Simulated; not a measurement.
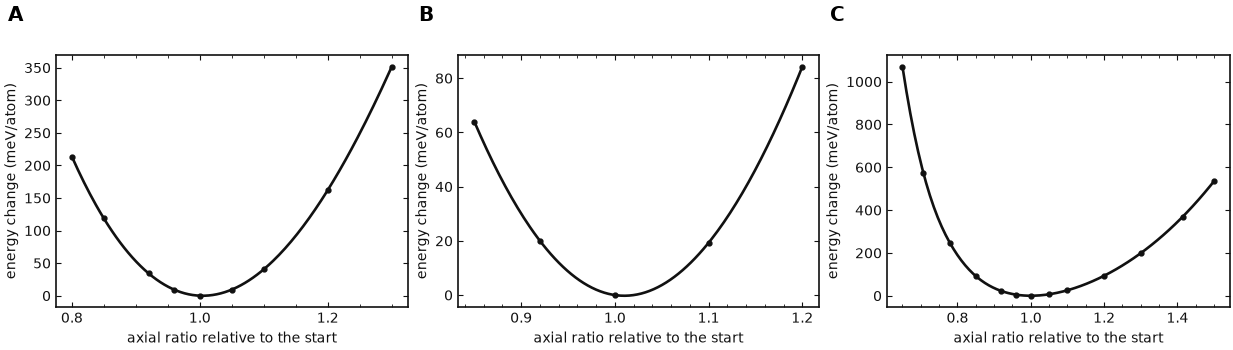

Each panel shows the energy change against relative axial ratio for one of these solids: Ca₂AsI, R-3m (No. 166), 31.1 Å³/atom, path axial; GaN, Fm-3m (No. 225), 9.7 Å³/atom, path tetragonal; Li₂ZrN₂, P-3m1 (No. 164), 10.1 Å³/atom, path axial.

Calculation: deformation of a crystal at fixed volume, lengths along the axis scaled against those across it, fractional coordinates fixed, by plane-wave density functional theory with PAW datasets, free energies less that of the undisturbed cell, pressure positive in compression; scalar-relativistic. Level: PBEsol, no spin polarisation.

Match the panels to the solids.

A is Li₂ZrN₂ (energy change from 0 meV/atom to 351 meV/atom); B is Ca₂AsI (energy change from 0.00 meV/atom to 84.20 meV/atom); C is GaN (energy change from 0 meV/atom to 1069 meV/atom).

For Ca₂AsI, limits of the calculation: odd k mesh can miss points on the zone edge; reference crystal is not relaxed; the atomic fractions, and in a volume scan the shape, are frozen while scaling, which makes layered, chain and framework solids too stiff.

For GaN, limits of the calculation: gap closes along the scan on a mesh chosen for the insulator; narrow smearing for a metal; reference crystal is not relaxed.

For Li₂ZrN₂, limits of the calculation: gap closes along the scan on a mesh chosen for the insulator; reference crystal is not relaxed; the atomic fractions, and in a volume scan the shape, are frozen while scaling, which makes layered, chain and framework solids too stiff.

Run times: 27 of the runs behind this (PBEsol single point; inputs of 2 to 5 atoms) took 1.2 to 11 s of wall time each (median 2.6 s), on one thread (processor not recorded). Launch command: `dft run input.yaml --threads 1 --pin off --max-ram 1228MiB --backend cpu --events-out ev --progress --plain --runs-dir out`. The program was a development build.
